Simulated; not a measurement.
# HgBr (Kuzminite) (I4/mmm): phonons with PBE

Aim: the phonons of HgBr (Kuzminite) with PBE.

Program: an electronic-structure code. These are calculated values, not measurements. Logs are shortened: lines on timing, memory, paths and dates and some standing lists are left out, and cuts for length are marked.

### Step 1. Starting point

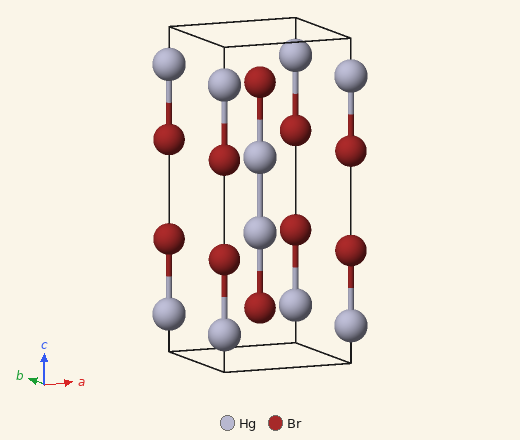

The structure, seen slightly off an axis (mercury light grey, bromine red).

### Step 2. Phonons, PBE

Contents of input.yaml:

```yaml
crystal:
  lattice:
    - [-2.33, 2.33, 5.56]
    - [2.33, -2.33, 5.56]
    - [2.33, 2.33, -5.56]
  atoms:
    - { symbol: Hg, position: [0.884, 0.884, 0.0] }
    - { symbol: Hg, position: [0.116, 0.116, 0.0] }
    - { symbol: Br, position: [0.653, 0.653, 0.0] }
    - { symbol: Br, position: [0.347, 0.347, 0.0] }
kpoints:
  mp_grid: { grid: [8, 8, 8] }
scf:
  occupations: { method: fermi_dirac, width: 0.05 }
hamiltonian:
  xc: pbe
  pseudopotentials: { kind: all_electron, lapw: { basis_error: 0.002 } }
output: {}
phonons:
  method: fd
  supercell: [1, 1, 1]
```

Potentials or basis: all-electron LAPW, scalar-relativistic.

On the command line:

```
$ dft run input.yaml --threads 2 --pin off --max-ram 6144MiB --backend cpu --events-out ev --progress --plain --runs-dir out
```

Output:

```text
Warning: RAYON_NUM_THREADS=2 ignored (pool sized by the plan → 2); use --threads N
LAPW: plane waves up to 9.185 Å⁻¹, error target 2.0e-3 eV per atom; small_component_spin mean_spin; Br in spheres of 1.240 Å, 25 of its electrons in bands, Dirac shells []; Hg in spheres of 1.251 Å, 44 of its electrons in bands, Dirac shells [] (how accurate: hamiltonian.pseudopotentials.lapw.basis_error, Limitations)
Engine: dft, aarch64-unknown-linux-gnu
Pseudopotentials: kind: all_electron
Pseudopotential: Hg, LAPW, valence charge 44, lapw/all_electron/scalar/gaussian/Hg, Koelling and Harmon's equation, gaussian nucleus
Pseudopotential: Br, LAPW, valence charge 25, lapw/all_electron/scalar/gaussian/Br, Koelling and Harmon's equation, gaussian nucleus
Functional definition: PBE
  parameter kappa = 0.804
  parameter beta = 0.06672455060314922
  exchange = pbe_x(kappa = kappa, mu = beta*pi^2/3)
  correlation = pbe_c(beta = beta)
Crystal: 4 atoms, lattice volume = 120.739 Å³
Basis set: ecut = 321.4065675928476 eV, 1613 PW (Γ), FFT grids on a1+a3, a2+a3, a3, exchange–correlation at level 2
Bands: 83, of which v1, the nominal top of the filled ones, is band 69 counted from 1 (68 counted from 0)
Symmetry: 16 space group operations
k-points: 59 of 512
Non-local potential: Hg, projectors of the file, none
Non-local potential: Br, projectors of the file, none
Initial density: superposition of atomic densities (chi_scale 0.1, normalization cell, long waves kept (reshape's long-wave potential 0.09 eV rms))
Initial wavefunctions: plane waves of lowest kinetic energy (no species holds an atomic orbital)
Functional: x = pbe(κ = 0.804, μ = 0.2195149727645171), c = pbe(β = 0.06672455060314922)
iter 1 solved again at ethr=1.17e-3 eV; its pass at ethr=1.00e-1 eV (dr2=1.62e0 eV) is discarded
SCF iter   1: F=—  HF=-1209512.299524 eV  |F-HF|=—  |Δ(HF+E_count)|=         —  Δρ=2.36e-2  dr2=1.62e0  ethr=1.17e-3  ⟨swp⟩=2.0  Hψ=28919  notcnv=0
preconditioner: auto → Resta (q_TF=auto, 2.790 Å⁻¹)  ε∞=3.3  [insulator: Δε(μ)=2.174 eV  Ē_g=13.651 eV  σ=0.050 eV  W_gap=1.00  n_scr=36 (ndim 8)  ℏωp=20.8 eV  f_vac=0.321  D(μ)=0.00/eV (n_scr^D=0)  ε∞_Penn≈3.3]
SCF iter   2: F=—  HF=-1209511.721444 eV  |F-HF|=—  |Δ(HF+E_count)|=   5.78e-1  Δρ=1.00e-2  dr2=2.60e-1  ethr=1.17e-3  ⟨swp⟩=2.9  Hψ=14947  notcnv=0
SCF iter   3: F=—  HF=-1209511.669122 eV  |F-HF|=—  |Δ(HF+E_count)|=   5.23e-2  Δρ=5.57e-3  dr2=8.07e-2  ethr=1.89e-4  ⟨swp⟩=2.0  Hψ=14498  notcnv=0
iter 4 solved again at ethr=2.20e-6 eV; its pass at ethr=5.85e-5 eV (dr2=3.03e-3 eV) is discarded
SCF iter   4: F=—  HF=-1209511.656393 eV  |F-HF|=—  |Δ(HF+E_count)|=         —  Δρ=1.55e-3  dr2=3.03e-3  ethr=2.20e-6  ⟨swp⟩=2.0  Hψ=24779  notcnv=0
the basis was enlarged: its passes take 268.1 KiB over the memory plan, 2 of 2 planned eigensolver slots
SCF iter   5: F=—  HF=-1209511.654748 eV  |F-HF|=—  |Δ(HF+E_count)|=   1.64e-3  Δρ=4.69e-4  dr2=2.21e-4  ethr=2.20e-6  ⟨swp⟩=2.5  Hψ=14026  notcnv=0
SCF iter   6: F=—  HF=-1209511.654852 eV  |F-HF|=—  |Δ(HF+E_count)|=   1.03e-4  Δρ=1.72e-4  dr2=3.00e-5  ethr=1.60e-7  ⟨swp⟩=3.0  Hψ=14237  notcnv=0
SCF iter   7: F=—  HF=-1209511.654898 eV  |F-HF|=—  |Δ(HF+E_count)|=   4.67e-5  Δρ=6.66e-5  dr2=6.67e-6  ethr=2.18e-8  ⟨swp⟩=3.0  Hψ=14563  notcnv=0
SCF iter   8: F=—  HF=-1209511.654906 eV  |F-HF|=—  |Δ(HF+E_count)|=   7.55e-6  Δρ=2.34e-5  dr2=8.78e-7  ethr=4.84e-9  ⟨swp⟩=3.0  Hψ=14530  notcnv=0
SCF iter   9: F=—  HF=-1209511.654907 eV  |F-HF|=—  |Δ(HF+E_count)|=   1.48e-6  Δρ=4.63e-6  dr2=3.64e-8  ethr=6.36e-10  ⟨swp⟩=3.0  Hψ=14905  notcnv=0
SCF iter  10: F=—  HF=-1209511.654908 eV  |F-HF|=—  |Δ(HF+E_count)|=   1.06e-7  Δρ=1.75e-6  dr2=5.57e-9  ethr=2.64e-11  ⟨swp⟩=3.0  Hψ=14837  notcnv=0
SCF iter  11: F=—  HF=-1209511.654908 eV  |F-HF|=—  |Δ(HF+E_count)|=   1.37e-8  Δρ=5.98e-7  dr2=7.84e-10  ethr=1.84e-11 (applied; sched 4.04e-12)  ⟨swp⟩=3.0  Hψ=14440  notcnv=0
SCF iter  12: F=-1209511.654908 eV  HF=-1209511.654908 eV  |F-HF|=2.33e-10  |Δ(HF+E_count)|=   1.16e-9  Δρ=2.15e-7  dr2=9.07e-11  ethr=1.78e-11 (applied; sched 1.00e-12)  ⟨swp⟩=2.3  Hψ=14001  notcnv=0
[... 21 lines left out ...]
iter 4 solved again at ethr=1.17e-10 eV; its pass at ethr=1.23e-9 eV (dr2=1.61e-7 eV) is discarded
[... 10 lines left out ...]
SCF iter   4: F=—  HF=-1209511.655173 eV  |F-HF|=—  |Δ(HF+E_count)|=   9.80e-8  Δρ=8.28e-6  dr2=1.17e-7  ethr=7.73e-10  ⟨swp⟩=2.0  Hψ=35550  notcnv=0
SCF iter   5: F=—  HF=-1209511.655173 eV  |F-HF|=—  |Δ(HF+E_count)|=   3.14e-8  Δρ=3.39e-6  dr2=1.62e-8  ethr=8.51e-11  ⟨swp⟩=3.0  Hψ=36349  notcnv=0
SCF iter   6: F=—  HF=-1209511.655173 eV  |F-HF|=—  |Δ(HF+E_count)|=   2.28e-8  Δρ=1.25e-6  dr2=2.08e-9  ethr=1.82e-11 (applied; sched 1.18e-11)  ⟨swp⟩=3.0  Hψ=36358  notcnv=0
SCF iter   7: F=-1209511.655173 eV  HF=-1209511.655173 eV  |F-HF|=4.66e-10  |Δ(HF+E_count)|=   2.33e-9  Δρ=4.38e-7  dr2=2.98e-10  ethr=1.77e-11 (applied; sched 1.51e-12)  ⟨swp⟩=2.0  Hψ=35551  notcnv=0
SCF 4 converged in 7 iterations: F = -1209511.655173 eV  dr2 = 2.98e-10
iter 1 solved again at ethr=3.29e-8 eV; its pass at ethr=1.00e-1 eV (dr2=4.54e-5 eV) is discarded
SCF iter   1: F=—  HF=-1209511.654345 eV  |F-HF|=—  |Δ(HF+E_count)|=         —  Δρ=1.26e-4  dr2=3.71e-5  ethr=3.29e-8  ⟨swp⟩=5.1  Hψ=101853  notcnv=0
preconditioner: auto → Resta (q_TF=auto, 2.790 Å⁻¹)  ε∞=3.2  [insulator: Δε(μ)=2.015 eV  Ē_g=13.987 eV  σ=0.050 eV  W_gap=1.00  n_scr=36 (ndim 8)  ℏωp=20.8 eV  f_vac=0.323  D(μ)=0.00/eV (n_scr^D=0)  ε∞_Penn≈3.2]
SCF iter   2: F=—  HF=-1209511.654336 eV  |F-HF|=—  |Δ(HF+E_count)|=   8.69e-6  Δρ=6.63e-5  dr2=9.34e-6  ethr=2.69e-8  ⟨swp⟩=2.0  Hψ=35550  notcnv=0
SCF iter   3: F=—  HF=-1209511.654335 eV  |F-HF|=—  |Δ(HF+E_count)|=   9.75e-7  Δρ=2.40e-5  dr2=1.07e-6  ethr=6.77e-9  ⟨swp⟩=2.0  Hψ=35550  notcnv=0
SCF iter   4: F=—  HF=-1209511.654335 eV  |F-HF|=—  |Δ(HF+E_count)|=   1.93e-8  Δρ=8.41e-6  dr2=1.21e-7  ethr=7.75e-10  ⟨swp⟩=2.0  Hψ=35550  notcnv=0
SCF iter   5: F=—  HF=-1209511.654335 eV  |F-HF|=—  |Δ(HF+E_count)|=   3.54e-8  Δρ=3.41e-6  dr2=1.63e-8  ethr=8.80e-11  ⟨swp⟩=3.0  Hψ=36354  notcnv=0
SCF iter   6: F=—  HF=-1209511.654335 eV  |F-HF|=—  |Δ(HF+E_count)|=   1.05e-8  Δρ=1.22e-6  dr2=1.96e-9  ethr=1.82e-11 (applied; sched 1.18e-11)  ⟨swp⟩=3.0  Hψ=36385  notcnv=0
SCF iter   7: F=-1209511.654335 eV  HF=-1209511.654335 eV  |F-HF|=2.33e-10  |Δ(HF+E_count)|=   4.66e-9  Δρ=4.31e-7  dr2=3.00e-10  ethr=1.77e-11 (applied; sched 1.42e-12)  ⟨swp⟩=2.0  Hψ=35551  notcnv=0
SCF 5 converged in 7 iterations: F = -1209511.654335 eV  dr2 = 3.00e-10
SCF converged after 12 iterations
Free energy (F): -1209511.654908 eV
Harris-Foulkes:  -1209511.654908 eV  (|F-HF|=2.33e-10)
Internal energy: -1209511.654908 eV  (E = F + TS)
E sigma→0 (E₀):  -1209511.654908 eV
Fermi energy:    9.303053 eV
--- Per-component energies (eV) ---
  E_band       = -13796.801894
  E_kinetic    = 1366880.811919
  E_xc         = -25293.528157
  E_electrostatic = -2551098.938670  (all electrons and nuclei)
  E_smearing   = -0.000000  (= −TS)
  E_closure    = 0.000000  (closes the sum)
  E_atoms      = -1209506.400659  (free atoms, spherical and without spin; not in F)
  Σ components = -1209511.654908   (vs F -1209511.654908, Δ=0.00e0)
  Basis errors (estimates in eV, not in F): energy 6.1e-4 per atom: plane waves 5.2e-4 (3.0e-4 summed), levels above the bands 5.4e-103, relativity 1.4e-7, radial functions 8.9e-5, core shells 6.3e-7; eigenvalues (radial functions only) 1.4e-6; not estimated: angular momenta, meshes, grids; target (lapw.basis_error) 2.0e-3; muffin-tin radii Br 1.240 Å, Hg 1.251 Å
--- Forces (eV/Å), atoms counted from 1 ---
  atom   1  Hg     0.00000000     0.00000000    -0.07608528
  atom   2  Hg     0.00000000     0.00000000     0.07608528
  atom   3  Br     0.00000000     0.00000000    -0.07240158
  atom   4  Br     0.00000000    -0.00000000     0.07240158
  max |Σ_I F_I| component: 2.60e-18 eV/Å
--- Band table (eV; the first three rows and the last of 59) ---
  k-point 0: bands = ["-335.4499", "-335.4499", "-335.4464", "-335.4464", "-335.3956", "-335.3956", "-335.3956", "-335.3956", "-335.3877", "-335.3877", "-222.7997", "-222.7997", "-158.2962", "-158.2962", "-158.1747", "-158.1747", "-158.1747", "-158.1747", "-105.1611", "-105.1539", "-83.1452", "-83.1452", "-83.1452", "-83.1452", "-83.1097", "-83.1097", "-83.1073", "-83.1073", "-83.0946", "-83.0946", "-83.0942", "-83.0942", "-83.0916", "-83.0907", "-53.7833", "-53.6358", "-53.5741", "-53.5741", "-53.5611", "-53.5611", "-51.5720", "-51.5716", "-51.5400", "-51.5400", "-51.5399", "-51.5399", "-51.4488", "-51.4488", "-51.4486", "-51.4485", "-5.9228", "-5.3426", "1.2546", "2.3906", "2.3906", "2.9775", "2.9921", "3.1319", "3.2291", "3.2302", "3.2302", "3.5485", "5.1418", "5.4770", "5.5406", "6.5977", "6.5977", "7.0092", "7.0092", "11.3825", "14.1436", "14.1436", "15.1002", "15.4327", "16.3702", "17.5661", "17.5661", "18.9718", "18.9745", "19.2389", "21.1163", "21.1163", "21.4187"]
  k-point 1: bands = ["-335.4499", "-335.4499", "-335.4464", "-335.4464", "-335.3956", "-335.3956", "-335.3956", "-335.3956", "-335.3877", "-335.3877", "-222.7997", "-222.7997", "-158.2962", "-158.2962", "-158.1747", "-158.1747", "-158.1747", "-158.1747", "-105.1611", "-105.1539", "-83.1452", "-83.1452", "-83.1452", "-83.1452", "-83.1097", "-83.1097", "-83.1073", "-83.1073", "-83.0946", "-83.0946", "-83.0942", "-83.0942", "-83.0916", "-83.0907", "-53.7833", "-53.6358", "-53.5742", "-53.5741", "-53.5611", "-53.5611", "-51.5720", "-51.5716", "-51.5400", "-51.5400", "-51.5399", "-51.5399", "-51.4488", "-51.4488", "-51.4486", "-51.4485", "-5.8839", "-5.3570", "1.2592", "2.3558", "2.3866", "2.9560", "2.9913", "3.1195", "3.1278", "3.2405", "3.3243", "3.5109", "4.8349", "5.3242", "5.5267", "6.5102", "6.9602", "7.1150", "7.5586", "11.4817", "12.9968", "13.7124", "15.4862", "15.5377", "16.2574", "17.2736", "18.0664", "18.7783", "18.9035", "19.6646", "20.7178", "21.0467", "21.2167"]
  k-point 2: bands = ["-335.4499", "-335.4499", "-335.4464", "-335.4464", "-335.3956", "-335.3956", "-335.3956", "-335.3956", "-335.3877", "-335.3877", "-222.7997", "-222.7997", "-158.2962", "-158.2962", "-158.1747", "-158.1747", "-158.1747", "-158.1747", "-105.1611", "-105.1539", "-83.1452", "-83.1452", "-83.1452", "-83.1452", "-83.1097", "-83.1097", "-83.1073", "-83.1073", "-83.0946", "-83.0946", "-83.0942", "-83.0942", "-83.0916", "-83.0907", "-53.7833", "-53.6358", "-53.5742", "-53.5742", "-53.5611", "-53.5611", "-51.5720", "-51.5716", "-51.5400", "-51.5400", "-51.5399", "-51.5399", "-51.4488", "-51.4488", "-51.4486", "-51.4485", "-5.7927", "-5.3966", "1.2676", "2.2813", "2.3780", "2.9185", "3.0291", "3.0853", "3.1032", "3.2559", "3.3948", "3.4627", "4.5241", "5.2237", "5.7737", "6.2981", "6.8165", "7.6536", "7.6946", "11.6994", "12.6961", "13.2479", "14.7556", "15.1803", "15.7568", "17.6851", "19.0484", "19.1651", "19.2748", "20.0833", "20.6552", "21.0048", "21.4403"]
  k-point 58: bands = ["-335.4499", "-335.4499", "-335.4464", "-335.4464", "-335.3956", "-335.3956", "-335.3956", "-335.3956", "-335.3877", "-335.3877", "-222.7997", "-222.7997", "-158.2962", "-158.2962", "-158.1747", "-158.1747", "-158.1747", "-158.1747", "-105.1611", "-105.1539", "-83.1452", "-83.1452", "-83.1452", "-83.1452", "-83.1097", "-83.1097", "-83.1073", "-83.1073", "-83.0946", "-83.0946", "-83.0942", "-83.0942", "-83.0916", "-83.0907", "-53.7832", "-53.6359", "-53.5742", "-53.5742", "-53.5610", "-53.5610", "-51.5720", "-51.5716", "-51.5400", "-51.5400", "-51.5399", "-51.5399", "-51.4488", "-51.4488", "-51.4486", "-51.4485", "-5.7062", "-5.5616", "1.2562", "2.2834", "2.2834", "2.9243", "3.0431", "3.0650", "3.1762", "3.1865", "3.4731", "3.4731", "4.3622", "5.8201", "6.0835", "6.0835", "7.3107", "7.3107", "7.4771", "10.8143", "13.8188", "14.8505", "15.4657", "15.4657", "16.9478", "16.9478", "17.7686", "17.7686", "18.2720", "18.7023", "19.2604", "19.3868", "19.4299"]
--- Phonons: 4 displaced members + reference (amplitude 0.01 Å, Σ member SCF iterations 28) ---
  symmetry images taken by strict's conditions (phonons.symmetry_images: auto; settled by no image being taken that strict refuses)
  ASR residual: 3.189e-4 → 0.000e0 eV/Å²; symmetrization residual: 2.107e-4 eV/Å²
  largest component of a force at the reference: 7.6e-2 eV/Å
  ASR residual per site (eV/Å²): 5.34e-5 5.34e-5 3.19e-4 3.19e-4
  Γ frequencies (cm⁻¹): 0.00 0.00 0.00 33.51 33.51 47.28 47.28 85.86 85.86 129.75 159.88 214.94
  density of states and harmonic sums: on the 14×14×19 q-mesh, interpolated from the force constants of a 1×1×1 supercell (no non-analytic term)
  largest difference from the sums on the solved wave vectors: F 8.27e-1 eV, S 1.04e-3 and C_V 2.13e-4 eV/K
  zero-point energy: 0.054003 eV/cell   skipped modes (ω ≤ 0): 525, of them read as no rigid motion or as one in doubt: 522 (5.218e-1 modes/cell left out, lowest -46.01 cm⁻¹)   left out of the sums: 4.35e-2 of the cell's modes: C_V's classical limit lies that fraction below 3 k_B per atom; for a crystal, a wire or a layer, F and S can be off by more, and a phonons.interpolated_qmesh denser along its periods is the remedy for the sampling
```

Run time: 32 min. Hardware: 2 threads of Arm Neoverse V1, shared host; peak memory 2.1 GiB.

Results:

```
Free energy                                             : -1209511.6549 eV
Largest force                                           : 0.076 eV/Å
Band gap on the k mesh                                  : 2.00 eV, indirect (least direct gap 2.66 eV)
Highest phonon frequency at Γ, LO-TO splitting left out : 215 cm⁻¹
```

Forces in eV/Å, atoms in the order of the input:
```
Hg   0.000  0.000 -0.076
Hg   0.000  0.000  0.076
Br   0.000  0.000 -0.072
Br   0.000  0.000  0.072
```

Levels at points of the mesh, in eV from the valence-band top:
```tsv
k point	band 65	band 66	band 67	band 68	band 69	band 70	band 71	band 72	band 73	band 74
(0.00, 0.00, 0.00)	-2.74	-1.68	-1.68	-1.27	-1.27	3.10	5.86	5.86	6.82	7.15
(0.00, 0.00, -0.50)	-2.46	-2.28	-1.72	-1.63	-1.27	3.07	4.78	6.02	6.70	7.83
(0.00, -0.50, 0.00)	-1.15	-1.09	-1.08	-1.02	0.00	2.96	3.49	5.13	5.21	6.90
(-0.50, -0.50, -0.50)	-2.20	-2.20	-0.97	-0.97	-0.80	2.53	5.54	6.57	7.19	7.19
```

Phonon frequencies in cm⁻¹ (negative: imaginary):
```
              q point                          frequencies
(0.000, 0.000, 0.000)  0 0 0 34 34 47 47 86 86 130 160 215
```

Caveat: spin-orbit coupling is left out, which moves the levels of the heavy elements.
